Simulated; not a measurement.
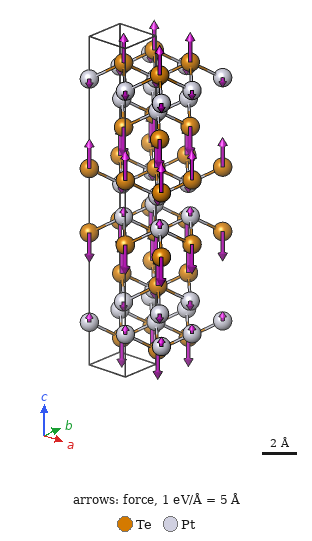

Starting geometry of solid TePt (set up in R-3m) with the computed forces as purple arrows. Style: ball-and-stick. Shown: the conventional cell (3 times the calculation's cell), repeated 2 × 2 × 1 with one cell outlined, from a free direction. Lengths and directions refer to the drawn axes.

Case: the database's cell, atoms relaxed.

Theory: DFT PBE+D3(BJ), scalar-relativistic, plane waves, PAW.

Input file:
```yaml
crystal:
  lattice:
    - [1.9815661262, 1.1440577364, 6.6610305258]
    - [-1.9815661262, 1.1440577364, 6.6610305258]
    - [0.0, -2.2881154728, 6.6610305258]
  atoms:
    - { symbol: Te, position: [0.598, 0.598, 0.598] }
    - { symbol: Te, position: [0.402, 0.402, 0.402] }
    - { symbol: Pt, position: [0.8703333333, 0.8703333333, 0.8703333333] }
    - { symbol: Pt, position: [0.1296666667, 0.1296666667, 0.1296666667] }
basis:
  ecutwfc: 420
kpoints:
  mp_grid: { grid: [12, 12, 12] }
hamiltonian:
  xc: pbe
  dispersion: d3bj
scf:
  occupations: { method: gaussian, width: 0.1 }
output:
  forces: true
  stress: true
  eigenvalues: true
relax:
  adjacent_minimum: "off"
  f_tol: 0.01
  max_steps: 40
```

Command:
```bash
dft run input.yaml --threads 1 --pin off --max-ram 2560MiB --backend cpu --events-out ev --progress --plain --runs-dir out
```

What follows when this structure is relaxed?

It isn't relaxed: the largest force vector, on Te atoms, is 0.37 eV/Å. The atoms end up moving mostly along the starting forces (cosine between the two patterns 0.92). After 3 accepted moves (5 points after the start) the energy has fallen by 13.3 meV per cell of the calculation. The largest force component goes from 0.37 to 0.00024 eV/Å. The line search rejected the trial step at point 1 of the run, counted from 0. 1 step only repeated the SCF at the same geometry. The largest moves, 0.037 Å, are those of Te1 and Te2. Te2 goes along −c. By element the largest moves are Te 0.037 Å, Pt 0.003 Å. The cell stays as it was. Near-neighbour distances that change, for instance: Te1–Pt3 2.593 → 2.609 Å. The space group stays R-3m (No. 166).

The PBE+D3(BJ) relaxation behind this (4 atoms in its input) took 2.6 min of wall time on one thread (processor not recorded). The program was a development build.
